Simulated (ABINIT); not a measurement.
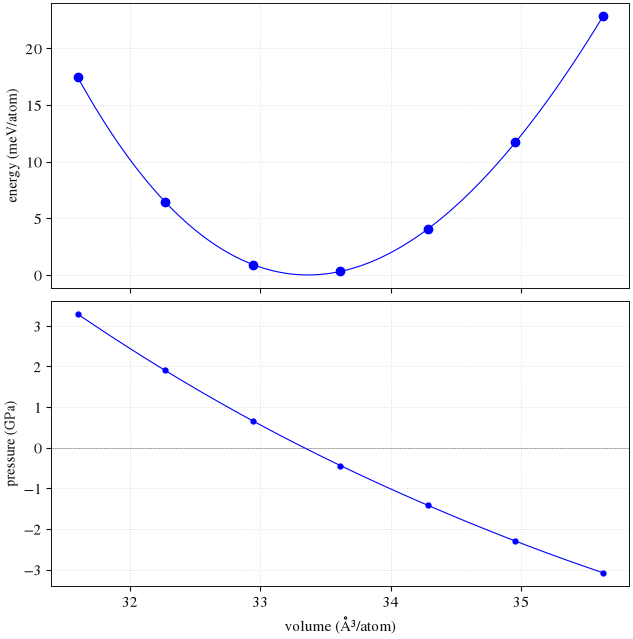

The picture above shows the energy and pressure against volume for Bi, space group P2/m (No. 10).

Cell as given: a = 3.238 Å, b = 3.222 Å, c = 6.444 Å, α = 90.00°, β = 90.72°, γ = 90.00°; 2 atoms.

Calculation (ABINIT 10.8.3): plane-wave DFT, no spin polarisation; energies at scaled volumes of the given cell, shape and fractions fixed, counted from the fit's minimum, third-order Birch-Murnaghan fit. Level: PBEsol.

```json
{"setting": "k mesh", "value": "8×8×4"}
{"setting": "occupations", "value": "Fermi–Dirac"}
{"setting": "smearing width", "value": "0.05 eV"}
{"setting": "potentials", "value": "PseudoDojo NC SR PBEsol v0.4.1 standard"}
{"setting": "wave cutoff", "value": "898 eV"}
```

> What equilibrium volume and bulk modulus follow from the curve?

A third-order Birch–Murnaghan fit gives V0 = 33.37 Å³/atom, B0 = 53.9 GPa and B′ = 4.7.

> Read off the course of the pressure.

It falls from 3.29 GPa at volume 31.60 Å³/atom to −3.08 GPa at 35.63 Å³/atom, and changes sign near 33.35 Å³/atom.

Limits of the calculation: pressures at fixed basis lie under the slope of the energies; spin-orbit coupling left out, heavy elements; the atomic fractions, and in a volume scan the shape, are frozen while scaling, which makes layered, chain and framework solids too stiff.

The PBEsol equation of state behind this (2 atoms in its input) took 19 min on one thread of Arm Neoverse V1. Command: `abinit run.abi > log 2>&1`. The host was shared with other jobs.
